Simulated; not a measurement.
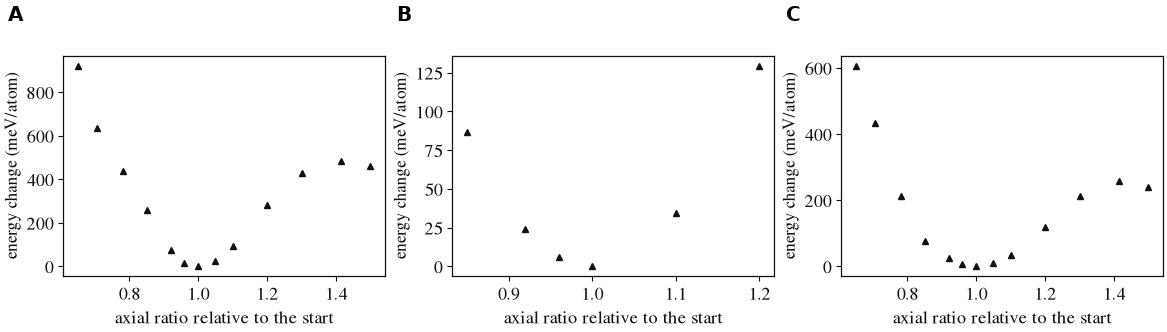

Each panel shows the energy change against relative axial ratio for one of these solids: Mo, Im-3m (No. 229), 15.5 Å³/atom, path tetragonal; NiO₂, P-3m1 (No. 164), 10.3 Å³/atom, path axial; Ta, Im-3m (No. 229), 18.0 Å³/atom, path tetragonal.

Method: deformation of a crystal at fixed volume, lengths along the axis scaled against those across it, fractional coordinates fixed, by plane-wave density functional theory with PAW datasets, free energies less that of the undisturbed cell, pressure positive in compression; scalar-relativistic. Level: r2SCAN, no spin polarisation.

Match the panels to the solids.

Answer. A is Mo (energy change from 0 meV/atom to 922 meV/atom); B is NiO₂ (energy change from 0 meV/atom to 130 meV/atom); C is Ta (energy change from 0 meV/atom to 607 meV/atom).

For Mo, limits of the calculation: reference crystal is not relaxed.

For NiO₂, limits of the calculation: run without spin, though Ni often carries a moment; shape and atomic fractions are frozen while scaling, which makes layered, chain and framework solids too stiff.

For Ta, limits of the calculation: reference crystal is not relaxed.

Run times: 32 of the runs behind this (r2SCAN single point) took 8.4 to 37 s of wall time each (median 24 s), on one thread of AMD EPYC (Zen 3) or Arm Neoverse V1. Launch command: `dft run input.yaml --threads 1 --pin off --max-ram 2560MiB --backend cpu --events-out ev --progress --plain --runs-dir out`. The hosts were shared, and the program was a development build.
